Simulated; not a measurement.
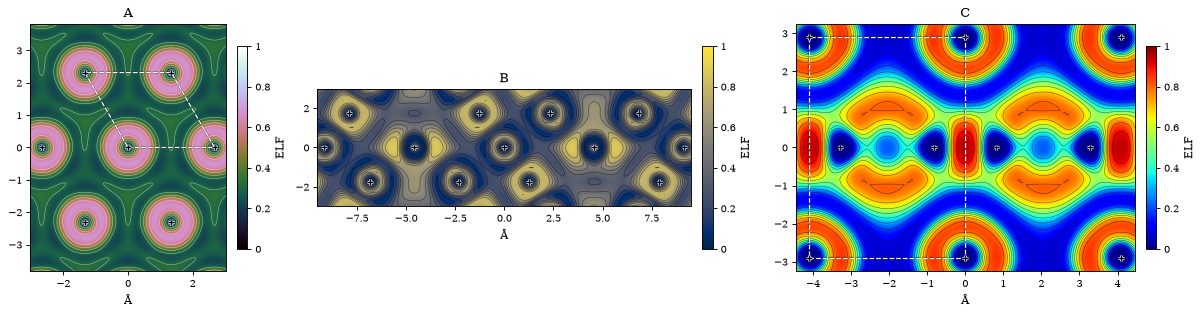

The electron localisation function of 3 systems, each on a plane through atoms (crosses mark nuclei in the plane).

Method: DFT LDA, scalar-relativistic, plane waves, PAW.

System 1: Ti₃AlC₂, the (110) plane of the conventional cell. Space group P6₃/mmc; computed without spin polarisation.

```
Ti Al C
1.0
     3.02811    0.00000    0.00000
    -1.51405    2.62242    0.00000
     0.00000    0.00000   18.33247
Ti Al C
6 2 4
Cartesian
  0.0000 0.0000 0.0000
  0.0000 0.0000 9.1662
  0.0000 1.7483 2.3295
  1.5141 0.8741 11.4957
  0.0000 1.7483 6.8367
  1.5141 0.8741 16.0030
  0.0000 0.0000 4.5831
  0.0000 0.0000 13.7494
  0.0000 1.7483 10.4369
  1.5141 0.8741 1.2706
  0.0000 1.7483 17.0618
  1.5141 0.8741 7.8956
```

System 2: Ru, the (001) plane of the conventional cell. Space group P6₃/mmc; computed without spin polarisation.

```cif
data_structure
_symmetry_space_group_name_H-M 'P 1'
_symmetry_Int_Tables_number 1
_cell_length_a 2.6739
_cell_length_b 2.6739
_cell_length_c 4.2264
_cell_angle_alpha 90.000
_cell_angle_beta 90.000
_cell_angle_gamma 120.000
_cell_volume 26.17
loop_
_atom_site_label
_atom_site_type_symbol
_atom_site_fract_x
_atom_site_fract_y
_atom_site_fract_z
_atom_site_occupancy
Ru1 Ru 0.33333 0.66667 0.25000 1
Ru2 Ru 0.66667 0.33333 0.75000 1
```

System 3: LaB₆, the (101̄) plane of the conventional cell. Space group Pm-3m; computed without spin polarisation.

```
CELL_PARAMETERS angstrom
4.09903 0.00000 0.00000
0.00000 4.09903 0.00000
0.00000 0.00000 4.09903
ATOMIC_POSITIONS crystal
La 0.00000 0.00000 0.00000
B 0.19994 0.50000 0.50000
B 0.50000 0.19994 0.50000
B 0.80006 0.50000 0.50000
B 0.50000 0.80006 0.50000
B 0.50000 0.50000 0.19994
B 0.50000 0.50000 0.80006
```

### Which map belongs to which system?

Panel A is system 2, Ru: the plane holds Ru. Ru–Ru (2.67 Å): the ELF is about 0.30 at the midpoint. Panel B is system 1, Ti₃AlC₂: the plane holds Ti, Al and C. Ti–Al (2.85 Å): the ELF is about 0.45 at the midpoint. Panel C is system 3, LaB₆: the plane holds La and B. B–B (1.64 Å): the ELF peaks at about 0.95 between the atoms.

Timing: 3 timed runs behind this (LDA cell relaxation; inputs of 2 to 12 atoms) took 5.9 to 73 s of wall time each, on 1 to 4 threads of Arm Neoverse V1 or Intel Xeon 6975P-C (Granite Rapids). Launch command of the longest: `dft run input.yaml --threads 4 --pin off --max-ram 10240MiB --backend cpu --events-out ev --progress --plain --runs-dir out`. The hosts were shared with other jobs. The program was a development build.
